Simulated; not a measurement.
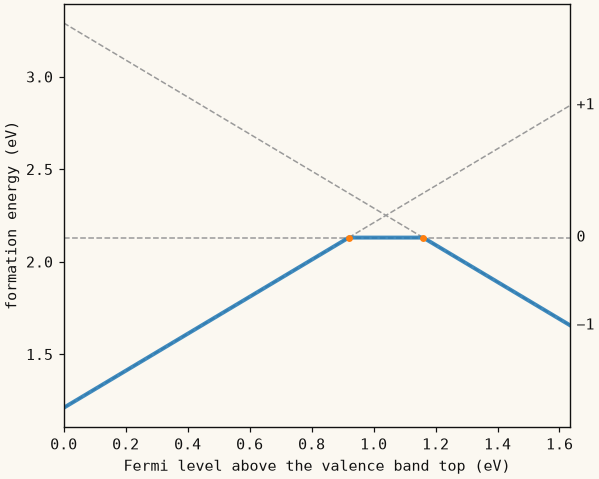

**Figure.** Formation energy of each charge state against the Fermi level for interstitial (added H) in WS₂. The thick line follows the lowest charge state; the axis spans the host's computed gap.

The stable charge changes at 0.92 eV (+1/0) and 1.16 eV (0/−1) above the valence band top. Of the charges run, the lowest is +1 at the valence band top, +1 at mid-gap and −1 at the conduction band bottom, 1.64 eV higher. With the Fermi level at mid-gap the formation energy is 2.0 eV against the elements' standard states.

How it was computed, with an electronic-structure code: charge states of a point defect in a periodic supercell, each relaxed, energies over the elements' standard states with the Fermi level at the host's valence band top, point-charge and potential alignment terms added, no band filling term, levels over that top; plane waves with PAW datasets; energies extrapolated to zero smearing. Level: PBE, allowed.

```
                   setting                                                        value
   host atoms in supercell                                                           48
               wave cutoff                                                       420 eV
                    k mesh                                                        2×2×2
               occupations                                                     Gaussian
            smearing width                                                      0.01 eV
                   k shift                                 (0.5, 0.5, 0.5) (mesh steps)
        start displacement                                                          0 Å
               defect kind                                                 interstitial
             added element                                                            H
              defect place  (0.8125, 0.8438, 0.8438) (fraction of the host cell vector)
                  host gap                                                     1.635 eV
static dielectric xx yy zz                                         (11.59, 11.59, 3.21)
```

Cell as given: a = 7.698 Å, b = 7.698 Å, c = 7.698 Å, α = 23.90°, β = 23.90°, γ = 23.90°; 3 atoms.

Limits of the calculation: a crossing between the sampled k points may be missed; charged cell in a neutralising background; coarse k mesh; small supercell; symmetry that the supercell leaves at the site kept.

Wall times: PBE single point (48 atoms), 56 s on 4 threads of Arm Neoverse N1; PBE relaxation (3 runs, 49 atoms), 3.5 to 21 min each on 4 threads of Intel Xeon at 2.7 GHz. Launch command of the longest: `dft run input.yaml --threads 4 --pin off --max-ram 10240MiB --backend cpu --events-out ev --progress --plain --runs-dir out`. This isn't a like-for-like benchmark. The machines were shared, so the times are rough. The program was a development build.
